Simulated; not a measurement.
Given this structure:

```
B N
1.0
     2.50116    0.00000    0.00000
    -1.25058    2.16607    0.00000
     0.00000    0.00000    6.24348
B N
2 2
Direct
  0.33333 0.66667 0.25000
  0.66667 0.33333 0.75000
  0.33333 0.66667 0.75000
  0.66667 0.33333 0.25000
```

Before looking at a picture, describe the arrangement of atoms.

Formula: BN. It belongs to space group P6_3/mmc (No. 194) and has a primitive hexagonal lattice. Atoms per cell: 4 (2 B, 2 N). Around each B lie three N in a trigonal planar arrangement at 1.44 Å. Around each N lie three B in a trigonal planar arrangement at 1.44 Å. The contacts within bonding distance build BN layers parallel to (001).

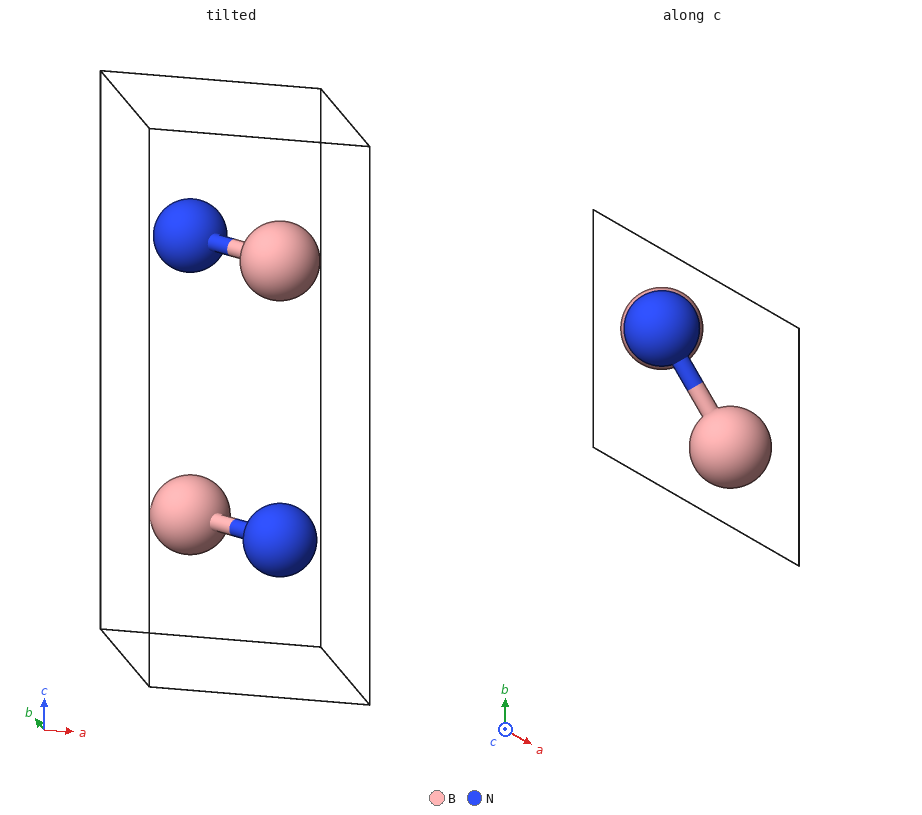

Crystal structure, ball-and-stick style, seen slightly off an axis and along the c axis. One conventional unit cell is framed, with atoms on its boundary repeated. Colours: boron pink, nitrogen blue.

It goes back to a structure based on an entry of the Crystallography Open Database. It was relaxed at fixed volume with DFT PBE+D3(BJ), scalar-relativistic, plane waves, PAW.

Time and hardware: a run of the PBE+D3(BJ) fixed-volume relaxation behind this (4 atoms in its input) took 17 s of wall time on one thread of Arm Neoverse N1. Command: `dft run input.yaml --threads 1 --pin off --max-ram 2560MiB --backend cpu --events-out ev --progress --plain --runs-dir out`. The host was shared, and the program was a development build.
